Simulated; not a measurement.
**CeSb: density, localisation and related maps**

Input

```
crystal:
  lattice:
    - [0.0, 3.2416035125, 3.2416035125]
    - [3.2416035125, 0.0, 3.2416035125]
    - [3.2416035125, 3.2416035125, 0.0]
  atoms:
    - { symbol: Ce, position: [0.0, 0.0, 0.0], spin: 1.0 }
    - { symbol: Sb, position: [0.5, 0.5, 0.5] }
hamiltonian:
  xc: pbesol
  pseudopotentials: { kind: paw }
magnetization:
  spin_polarized: true
kpoints:
  mp_grid: { grid: [7, 7, 7] }
scf:
  occupations: { method: fermi_dirac, width: 0.05 }
output:
  forces: true
  stress: true
  eigenvalues: true
  write_density: true
  write_potential: true
  elf: true
  volumetric_format: npy
```

Launched as:

```sh
dft run input.yaml --threads 2 --pin off --max-ram 5632MiB --backend cpu --events-out ev --progress --plain --runs-dir out
```

Below, planes, directions and counts refer to the conventional cell (a = 6.48 Å, b = 6.48 Å, c = 6.48 Å, α = 90.00°, β = 90.00°, γ = 90.00°).

Space group Fm-3m; computed pressure about −5 GPa in this cell; the SCF solution may not be the lowest one; no Hubbard U on the f states and no spin–orbit coupling; spin-polarised.

Theory: Kohn-Sham DFT of a periodic cell, PBEsol, built-in PAW.

In a PAW calculation such maps are meaningful between the atoms, not at the nuclei.

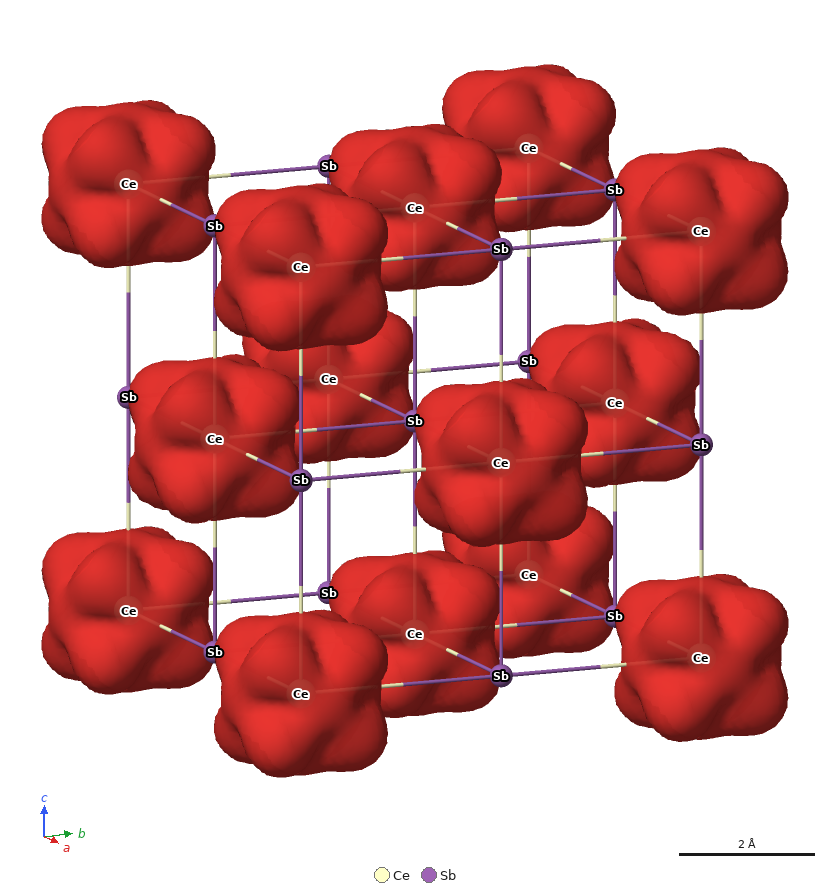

Figure 1. Isosurface of the spin density at +0.008 e/Å³ (red), seen slightly off an axis. Sticks mark near contacts.

Which atoms carry the moments, and with what signs?

Answer. The spin density sits on Ce: +0.8 μB (×4) in one cell of 8 atoms: parallel moments, as they must be, since the calculation's own cell holds one magnetic site. The cell of the calculation (2 atoms) carries 0.9 μB of net spin moment.

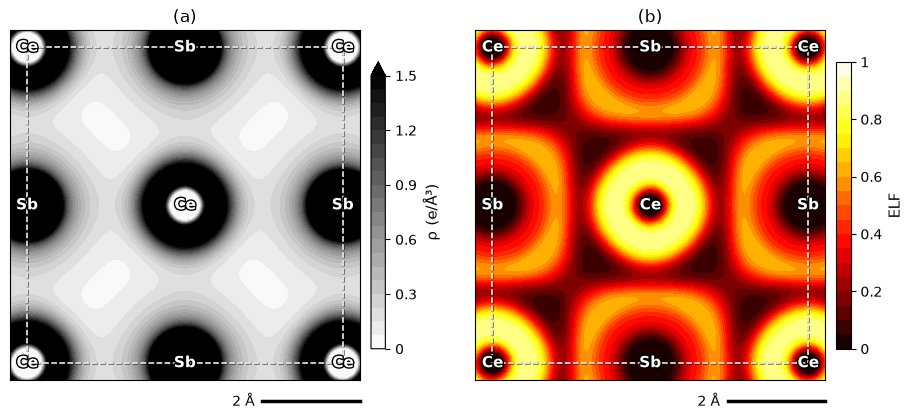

Figure 2. (a) valence pseudo-density; (b) ELF on the (100) plane of the conventional cell.

Describe what can be read from this map.

Answer.
- Atoms in the plane: Ce and Sb.
- Ce–Sb (3.24 Å): the density is about 0.2 e/Å³ at the midpoint; the ELF peaks at about 0.60 in the valence shell of Sb, 1.3 Å from its nucleus, and drops to about 0.25 between the two atoms; no shared electron pair shows on this line.
- Between the atoms the lowest density in this plane is 0.06 e/Å³.
- The features right at Ce lie inside the PAW spheres, where the map follows smoothed inner orbitals and isn't to be read closely.

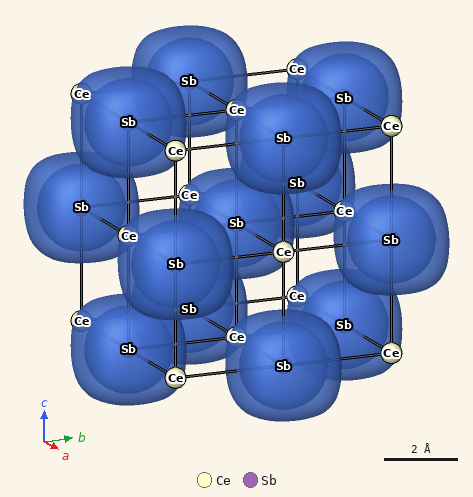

Figure 3. Isosurface of the ELF at 0.55 (blue), seen slightly off an axis. Core shells and regions of very low density are left out. Sticks mark near contacts.

Identify the bonds, lone pairs and shells in this picture.

Answer. The surface consists of four regions wrapped around Sb (the valence shell of each), counted in one cell of 8 atoms. Any copies at cell faces, edges or corners count once.
